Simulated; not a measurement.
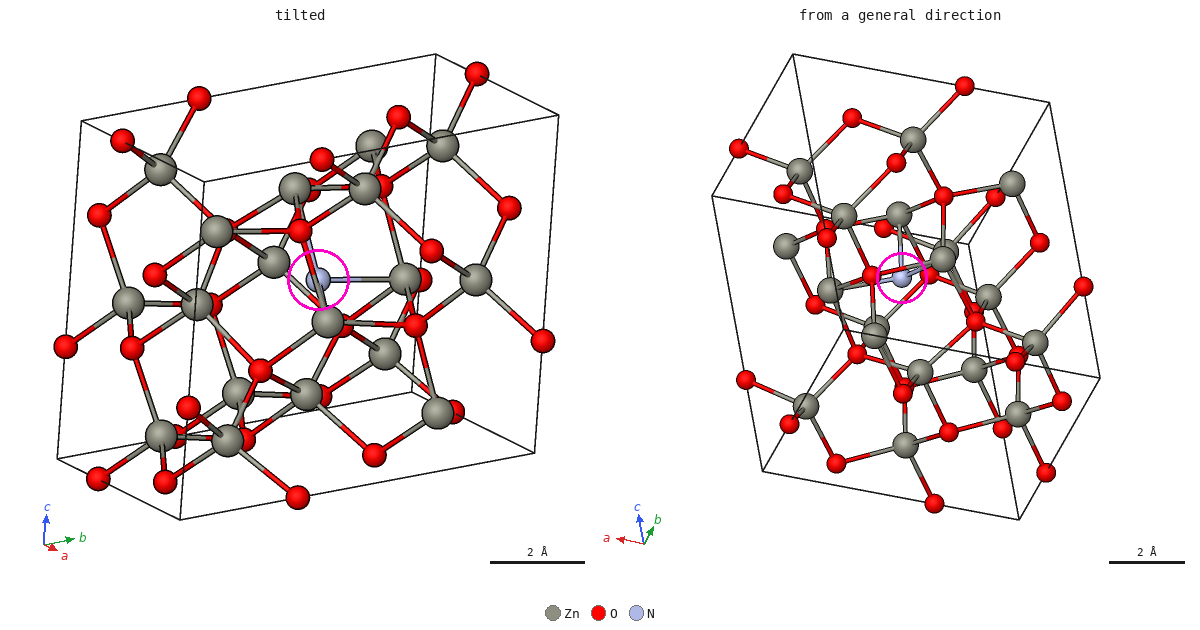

Drawn in the ball-and-stick manner and seen slightly off an axis and from a general direction. Thin lines show the supercell, with boundary atoms drawn in all their periodic places. The host is ZnO, in a cell of 36 sites, and the cell is neutral. A ring marks the defect's site.

Question: Describe the defect.

Answer: An interstitial nitrogen atom. It is bonded to three Zn in a trigonal pyramidal arrangement at about 2.0 Å.

Setup: DFT PBE, scalar-relativistic, plane waves, PAW; 420 eV cutoff, Brillouin-zone sampling on a 2×2×2 mesh, Gaussian smearing of 0.01 eV, collinear spins.

Question: Is the defect magnetic?

Answer: Yes, 3.0 μB in the cell.

The atoms were relaxed in the host's cell with DFT PBE, scalar-relativistic, plane waves, PAW.

The PBE relaxation behind this (37 atoms in its input) took 5.7 min on 4 threads of Arm Neoverse V1, with a peak memory of 2.2 GiB. The machine was shared with other jobs. The program was a development build.
